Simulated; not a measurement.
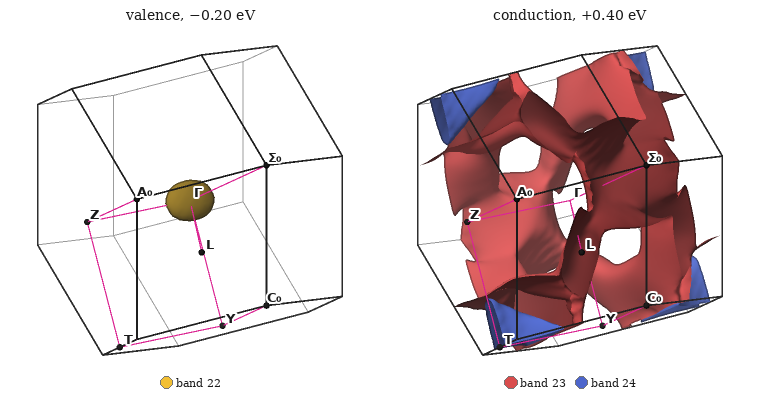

Al2Ru (Fddd): constant-energy surfaces at both band edges (energies from each edge).

Computed with DFT PBE, scalar-relativistic, plane waves, PAW; levels and slopes on a dense k mesh at the converged density. No spin polarisation. The levels come from a k mesh of 18×18×18 points. Unrelaxed database geometry (residual pressure 4 GPa). The cell comes from a database of computed structures, not from a measurement.

Masses come from a second pass at points close to the extrema; at the energies drawn a band may no longer be parabolic.

### Is the gap direct or indirect, and how large does the calculation make it?

The gap is indirect, 0.09 eV at this level of theory, which underestimates gaps and can reorder valleys that lie close.

### Give the valleys and their effective masses.

Valence band (extrema up to 0.20 eV from the edge): one maximum at Γ, principal masses 0.12, 0.29 and 0.49 mₑ. Band 22 forms the valence edge.
Conduction band (extrema up to 0.40 eV from the edge): two equivalent minima on the Γ–Σ₀ line, principal masses 0.93, 1.80 and 2.00 mₑ; four equivalent minima away from the named points and lines, 0.20 eV above the edge, principal masses 0.94, 0.95 and 1.58 mₑ; four equivalent minima at L, 0.26 eV above the edge, principal masses 0.28, 1.04 and 4.08 mₑ. Band 23 forms the conduction edge; band 24 begins 0.25 eV higher (on the Y–T line). The surfaces also take in T, where this band lies 0.26 eV above its edge.

Where one band's surface lies inside another's, the outer one hides all or part of it.

Spin-orbit coupling, left out here, can change the gap, its kind, the place of the band edges and the masses, since the compound holds Ru.

Cost: 40 s on 2 threads of Intel(R) Xeon(R) Platinum 8488C (Sapphire Rapids) (shared host), peak memory 1.1 GiB.
